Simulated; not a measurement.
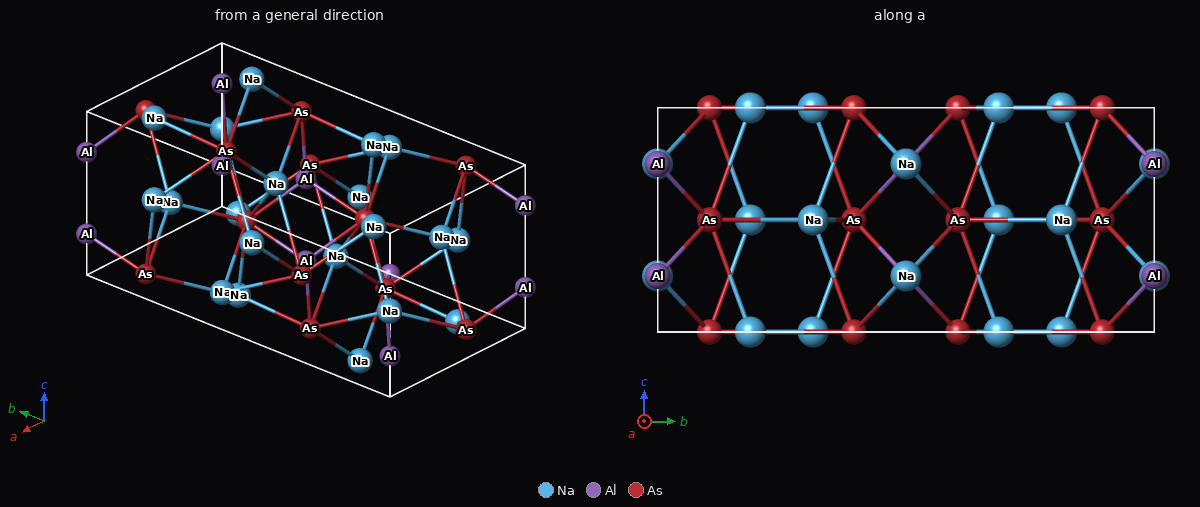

Figure: ball-and-stick view from a general direction and along the a axis. Thin lines show the conventional unit cell, with boundary atoms drawn in all their periodic places.

The lattice constants are a = 6.808 Å, b = 13.593 Å, c = 6.131 Å, α = 90.00°, β = 90.00°, γ = 90.00°.

Bonds shown: Al–As up to 3.12 Å, As–Na up to 3.67 Å (cut-off distances).

Question: Which compound is drawn?

Answer: Na3AlAs2. The cell holds 12 Na, 4 Al, 8 As, counting shared atoms by their share.

Question: What is the coordination of Al?

Answer: Four As in a tetrahedral arrangement at about 2.5 Å.

Question: In how many dimensions do the bonds extend?

Answer: With all bonds counted the structure is a three-dimensional framework. Leaving out the bonds to Na, what remains is AlAs2 chains along [001].

The model was built from a structure listed in the Materials Project. It is drawn as it came out of a relaxation with DFT, r2SCAN+rVV10, plane waves, PAW.

Run time: the r2SCAN+rVV10 relaxation behind this (12 atoms in its input) took 3 min of wall time on 4 threads of Arm Neoverse V2, with a peak memory of 2.9 GiB. The host was shared, and the program was a development build.
